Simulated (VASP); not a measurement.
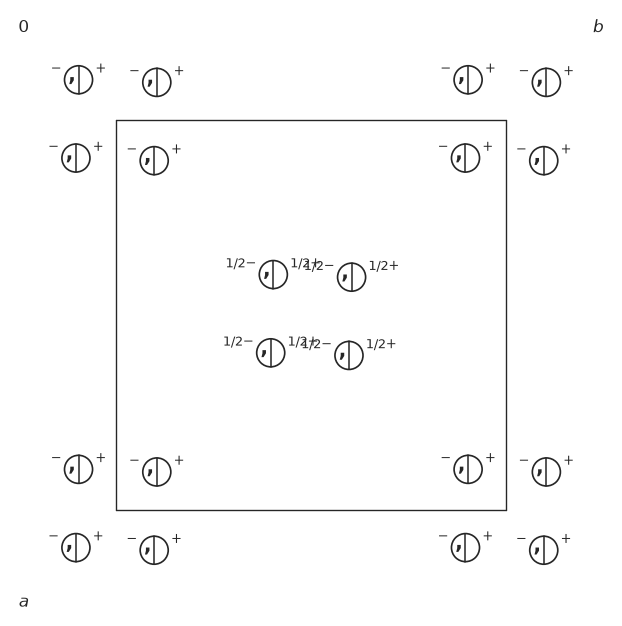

General positions of a space group, projected down c, computed from the operations of a computed or model structure of composition MnAu4.

A circle is a general position, a comma marks the mirror image, + and − with a fraction give the height (along the projection axis: ½+ is ½ plus the coordinate, − is its negative), and a split circle stands for two positions above each other.

Give the Hermann–Mauguin symbol and number.

I4/m, No. 87; body-centred tetragonal, point group 4/m, 16 general positions a cell.

Write the general positions (in any order).

For each centring vector (0, 0, 0), (1/2, 1/2, 1/2):
x, y, z
−x, −y, −z
−y, x, z
y, −x, −z
−x, −y, z
x, y, −z
y, −x, z
−y, x, −z

Timing: the PBE single point behind this (5 atoms in its input) needed 6.5 min (wall time) on one MPI rank of AMD EPYC 9R45 (Zen 5). Launch command: `mpirun -np 1 vasp_std > vasp.out`. The host was shared, so the time is rough.
